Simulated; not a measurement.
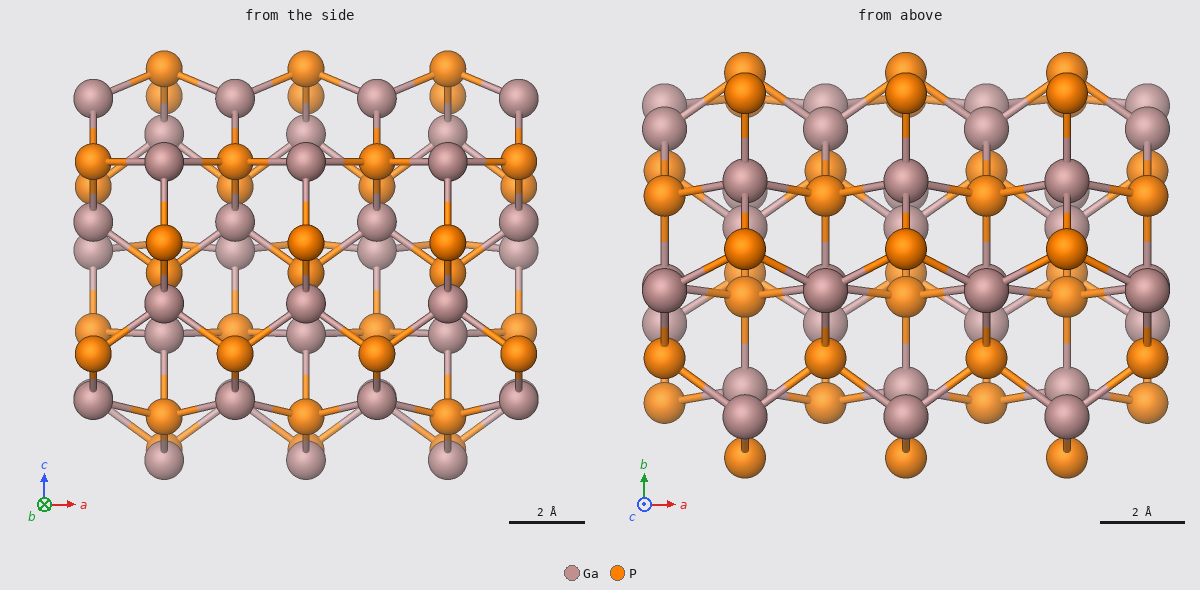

A ball-and-stick picture of a periodic slab, seen from the side and from above. The surface normal points up in side views; the vacuum is left out. 3×1 cells are drawn in the plane, with atoms at the edges repeated.

The cell holds 10 Ga, 10 P. The slab was cut from bulk GaP (P6_3mc).

Which elements lie outermost on each side?

The top face ends in P, the bottom face in Ga and P. The faces differ, so the slab can carry a dipole.

How far apart are the outermost atoms along the normal?

About 11 Å from the lowest to the highest atom.

What facet is shown?

(1 0 2).

Level of theory and settings: unnamed code, DFT PBEsol, scalar-relativistic, plane waves, PAW, wavefunction cutoff 420 eV, 7×3×1 k-mesh, Gaussian smearing of 0.05 eV, no spin polarisation.

Predict the work functions of both surfaces.

5.98 eV at the top and 4.06 eV at the bottom.

Provenance: a structure based on an entry of the Materials Project, from which, or from its relaxed cell, a slab was cut. The atoms were relaxed in a fixed cell with DFT PBEsol, scalar-relativistic, plane waves, PAW.

Time and hardware: the PBEsol relaxation behind this (20 atoms in its input) took 15 min on 2 threads of Intel Xeon at 2.7 GHz, with a peak memory of 1.7 GiB. Launch command: `dft run input.yaml --threads 2 --pin off --max-ram 5120MiB --backend cpu --events-out ev --progress --plain --runs-dir out`. The host was shared with other jobs. The program was a development build.
